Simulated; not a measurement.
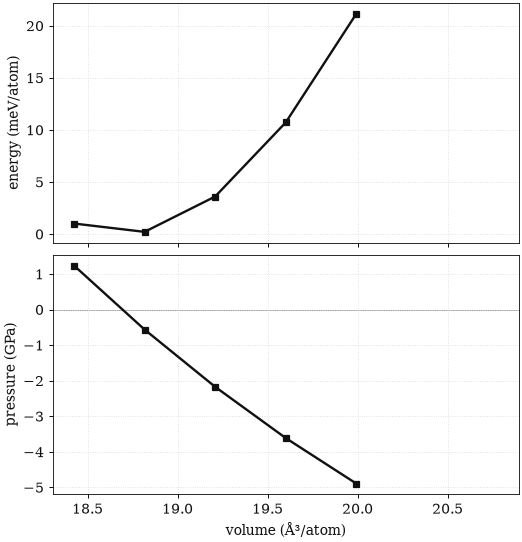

The figure shows the energy and pressure against volume for ZnS, space group P6_3mc (No. 186).

Cell as given: a = 3.812 Å, b = 3.812 Å, c = 18.690 Å, α = 90.00°, β = 90.00°, γ = 120.00°; 12 atoms.

Computed with an electronic-structure code: plane-wave DFT, no spin polarisation; energies at scaled volumes of the given cell, shape and fractions fixed, counted from the fit's minimum, third-order Birch-Murnaghan fit. Level: PBEsol with D3(BJ).

- k mesh: 8×8×2
- occupations: Fermi–Dirac
- smearing width: 0.05 eV
- potentials: built-in PAW
- wave cutoff: 420 eV
- density cutoff: 1680 eV

The points at volume 20.38 Å³/atom and 20.78 Å³/atom are left out of the plot. What values does the calculation give there?

| volume (Å³/atom) | energy (meV/atom) | pressure (GPa) |
| --- | --- | --- |
| 20.38 | 34.55 | −6.04 |
| 20.78 | 50.60 | −7.06 |

Note: the atomic fractions, and in a volume scan the shape, are frozen while scaling, which makes layered, chain and framework solids too stiff.

Run time: the PBEsol+D3(BJ) equation of state behind this (12 atoms in its input) took 6.7 min on 2 threads of AMD EPYC (Zen 3). The host was shared with other jobs. The program was a development build.
